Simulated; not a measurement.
The coordinates of a crystal:

```cif
data_structure
_symmetry_space_group_name_H-M 'P 1'
_symmetry_Int_Tables_number 1
_cell_length_a 3.0670
_cell_length_b 3.0670
_cell_length_c 3.0670
_cell_angle_alpha 90.000
_cell_angle_beta 90.000
_cell_angle_gamma 90.000
_cell_volume 28.85
loop_
_atom_site_label
_atom_site_type_symbol
_atom_site_fract_x
_atom_site_fract_y
_atom_site_fract_z
_atom_site_occupancy
Ti1 Ti 0.50000 0.50000 0.50000 1
Ru1 Ru 0.00000 0.00000 0.00000 1
```

### Work out the structure from the coordinates.

Formula: TiRu. Its lattice is primitive cubic, its space group Pm-3m (No. 221). The structure type is caesium chloride (CsCl, B2) type. The cell comprises 1 formula unit: 1 Ti, 1 Ru. The coordination shell of Ti holds eight Ru in a cubic arrangement at 2.66 Å. Each Ru atom is coordinated by eight Ti in a cubic arrangement at 2.66 Å. Some metal-metal contacts may not be counted. The bonds build a three-dimensional framework.

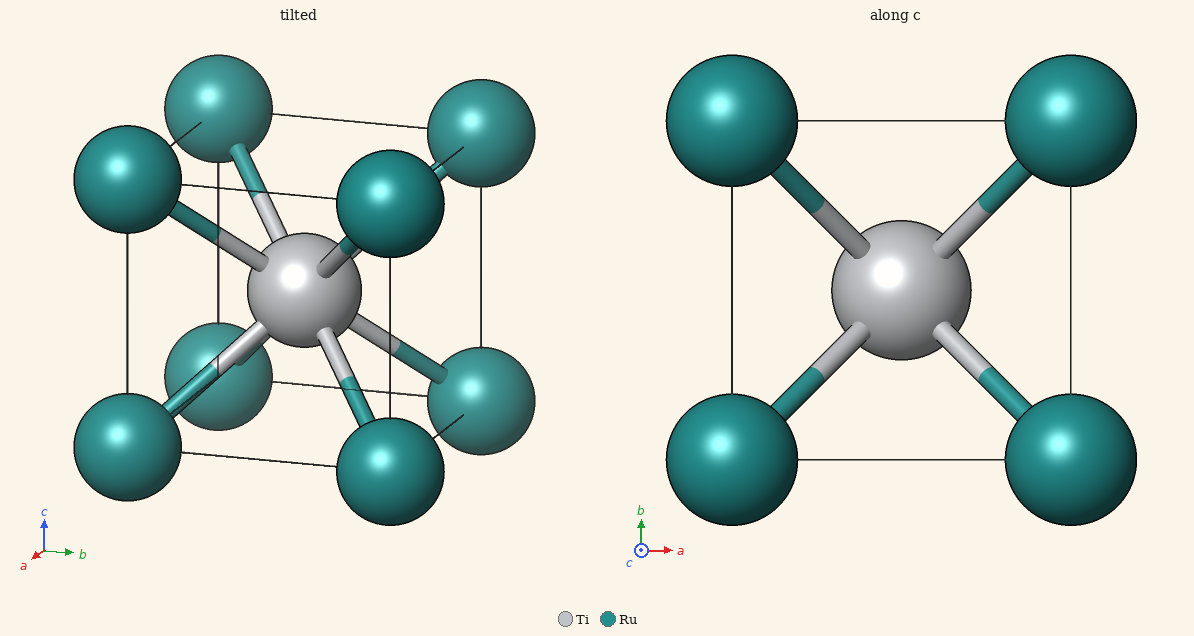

An orthographic ball-and-stick view of the structure, slightly off an axis and along the c axis. The parallelepiped is the conventional unit cell. Colours: titanium light grey, ruthenium teal.

The structure comes from a structure as deposited in the Crystallography Open Database. Earlier steps of the study may have refined or changed the cell and positions. The program was used for an electronic-structure calculation on it.

Cost: the run behind this (2 atoms in its input) took 18 s of wall time on one thread of Arm Neoverse V1, with a peak memory of 0.38 GiB. Command: `dft run input.yaml --threads 1 --pin off --max-ram 2048MiB --backend cpu --events-out ev --progress --plain --runs-dir out`. The host was shared with other jobs. The program was a development build.
